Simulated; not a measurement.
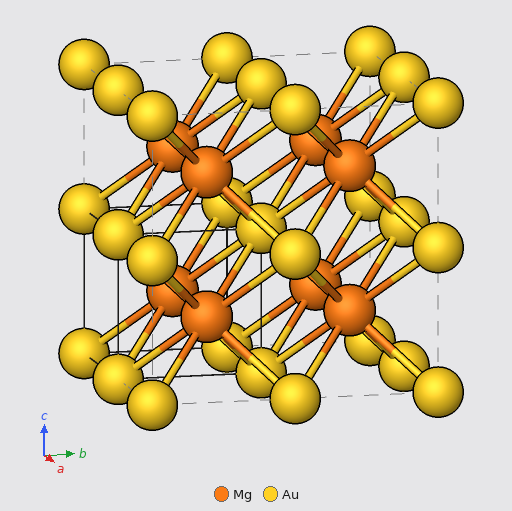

A ball-and-stick rendering, viewed slightly off an axis. The drawing covers 2×2×2 cells, and the solid lines enclose one unit cell.

MgAu, a = 3.26 Å, b = 3.26 Å, c = 3.26 Å, α = 89.86°, β = 90.00°, γ = 90.00°.

Calculation details: unnamed code, DFT r2SCAN, scalar-relativistic, plane waves, PAW; a kinetic-energy cutoff of 500 eV, Brillouin-zone sampling on a 14×14×14 mesh, Gaussian smearing of 0.15 eV, no spin polarisation.

> Metal or not?

No gap: in this calculation bands cross the Fermi level.

> How far is the cell from zero pressure?

The computed pressure is 1.1 GPa (compressed: it would expand).

Starting structure: a structure as deposited in the Crystallography Open Database. The cell was then strained or its atoms displaced on purpose. The program was used for an electronic-structure calculation on it.

The r2SCAN single point behind this (2 atoms in its input) took 38 s of wall time on one thread of Arm Neoverse V1, with a peak memory of 0.58 GiB. The host was shared, so the time is rough. The program was a development build.
